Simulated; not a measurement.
```
Ti As
1.0
     3.59853    0.00000    0.00000
    -1.79926    3.11641    0.00000
     0.00000    0.00000   11.96277
Ti As
4 4
Direct
  0.33333 0.66667 0.11708
  0.66667 0.33333 0.61708
  0.33333 0.66667 0.38292
  0.66667 0.33333 0.88292
  0.00000 0.00000 0.00000
  0.00000 0.00000 0.50000
  0.33333 0.66667 0.75000
  0.66667 0.33333 0.25000
```

Space group P6₃/mmc; computed without spin polarisation.

The calculation used DFT PBEsol, scalar-relativistic, plane waves, PAW.

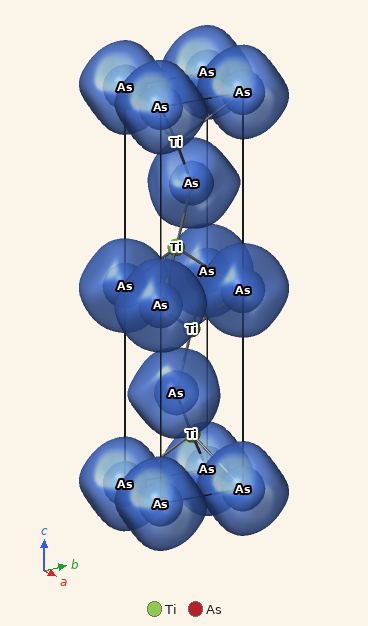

TiAs. Isosurface of the electron localisation function at 0.55 (blue), seen slightly off an axis. Core shells and regions of very low density are left out. Sticks mark near contacts.

In a PAW calculation such maps are meaningful between the atoms, not at the nuclei.

### Describe the localisation domains.

The surface consists of four regions wrapped around As (the valence shell of each), counted in one cell of 8 atoms. Regions shared between cells count once.

Values along some short contacts:
Ti–As (2.51 Å): the ELF is about 0.40 at the midpoint. Ti–As (2.62 Å): the ELF is about 0.45 at the midpoint.

### Does the calculation make it a metal, or give it a gap?

It is metallic or semimetallic at this level of theory: no gap opens.

Time and hardware: the PBEsol cell relaxation behind this (8 atoms in its input) took 78 s of wall time on 2 threads of Arm Neoverse V2, with a peak memory of 0.71 GiB. Launch command: `dft run input.yaml --threads 2 --pin off --max-ram 5120MiB --backend cpu --events-out ev --progress --plain --runs-dir out`. The host was shared with other jobs. The program was a development build.
